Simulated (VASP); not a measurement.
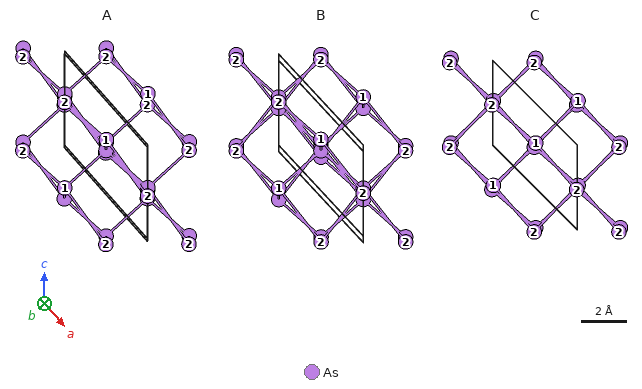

3 geometries from one relaxation of solid As (set up in P-1), in shuffled order. The picture is a ball-and-stick view of the larger cell on standard axes (2 times the calculation's cell), seen along the b axis.

The run lets cell and atoms move.

Theory: Kohn-Sham DFT of a periodic cell, BLYP with D4, VASP PAW PBE potentials, recommended in VASP. Settings: plane-wave cutoff 600 eV; k-point mesh 9 × 9 × 9; occupations fermi-dirac; smearing width 0.05 eV; no spin polarisation.

Order the frames from highest to lowest energy.

Answer. C, A, B. They are steps 0, 9, 31, at +0.152 eV per cell of the calculation, +22.6 meV per cell of the calculation relative to the last. The largest moves relative to the cell, 0.15 Å, are those of As1 and As2. As1 goes along [−1 −2 1]. The drawn cell changes as follows: a 5.407 → 5.619 Å (+3.9 %), b 5.407 → 5.621 Å (+4.0 %), c 3.824 → 4.122 Å (+7.8 %), α 90.0° → 96.1°, β 135.0° → 137.2°, γ 90.0° → 85.5°; the volume changes by +11.3 %. Near-neighbour distances that change, for instance: As1–As2 2.730 → 3.114 Å, As1–As2 (another image) 2.796 → 3.111 Å, As1–As2 (another image) 2.885 → 3.111 Å, As1–As2 (another image) 2.692 → 2.552 Å. Among the angles between lasting bonds that change: As2–As1–As2 92.0° → 96.7°, As2–As1–As2 94.2° → 96.8°. Within 0.06 Å the space group is C2/m at the start and R-3m at the end; at a tighter tolerance it can be lower. The energy falls by 0.152 eV per cell of the calculation in 31 geometry steps. Largest force component: 0.37 eV/Å at the start, 0.0024 eV/Å at the end. Pressure: 3.92 GPa at the start and 0.00 GPa at the end. The volume changes by over a tenth within one run on a fixed set of plane waves, so the end point should be relaxed again from the new cell. It ran on 1 thread of Intel(R) Xeon(R) Platinum 8259CL CPU @ 2.50GHz (Skylake/Cascade Lake), on a shared host.

Run time: the BLYP+D4 cell relaxation behind this (2 atoms in its input) took 24 min of wall time on one MPI rank of Intel Xeon Platinum 8259CL (Skylake/Cascade Lake). The command was `mpirun -np 1 vasp_std > vasp.out`. The machine was shared, so the time is rough.
